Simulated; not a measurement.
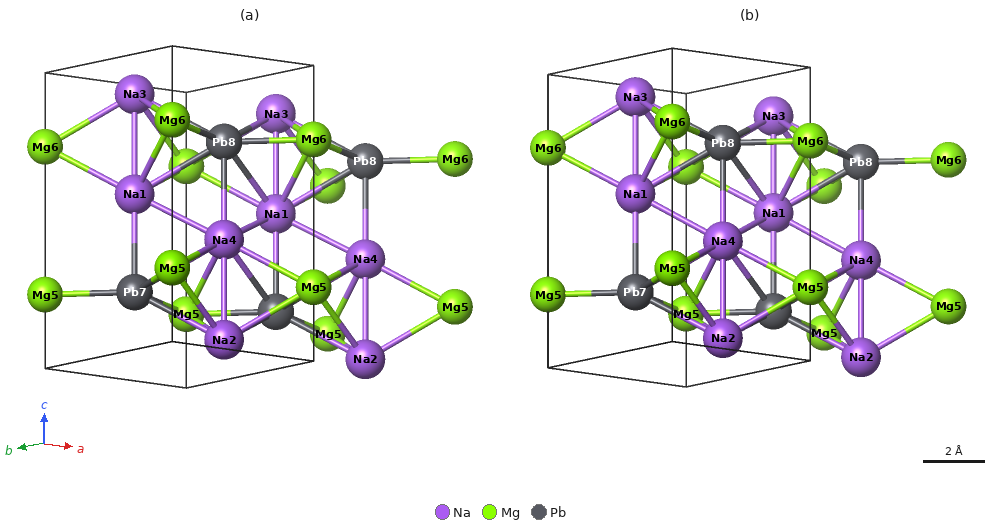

Left: solid Na2MgPb (set up in P6_3/mmc) in its unrelaxed database cell. Right: the same structure after one change, at the same scale. A ball-and-stick model of the cell of the calculation, repeated 2 × 1 × 1 with one cell outlined, seen from a free direction.

All numbers below come from an electronic-structure code, DFT PBE, scalar-relativistic, plane waves, PAW. (plane-wave cutoff 420 eV; k-point mesh 9 × 9 × 4; occupations gaussian; smearing width 0.1 eV; no spin polarisation)

> What distinguishes the right structure from the left one?

The cell is strained by −0.8 % along c and −2.3 % across it (volume −5.2 %) and the Na atoms are displaced by 0.04 Å relative to the cell: Na1 0.04 Å along +c. No relaxation follows.

> What does the change do?

The energy rises by 16.3 meV per atom. The pressure goes from 0.6 to 2.2 GPa. The principal stresses (compression positive) are 1.1 GPa along c and 2.7 GPa across it. The largest forces, 0.16 eV/Å, act on Na1, Na2, Na3 and Na4; on Na1 it points along −c. The forces point straight back along the displacements (cosine −1.00). Both are metals. Some distances before and after: Na–Na 3.442 → 3.331 Å, Na–Pb 3.416 → 3.330 Å, Mg–Na 3.416 → 3.330 Å, Mg–Pb 2.950 → 2.883 Å. The space group stays P6_3/mmc (No. 194).

Time and hardware: of two timed runs behind this (PBE single point; inputs of 8 atoms), the shorter took 27 s of wall time and the longer 29 s, on one thread (processor not recorded). The program was a development build.
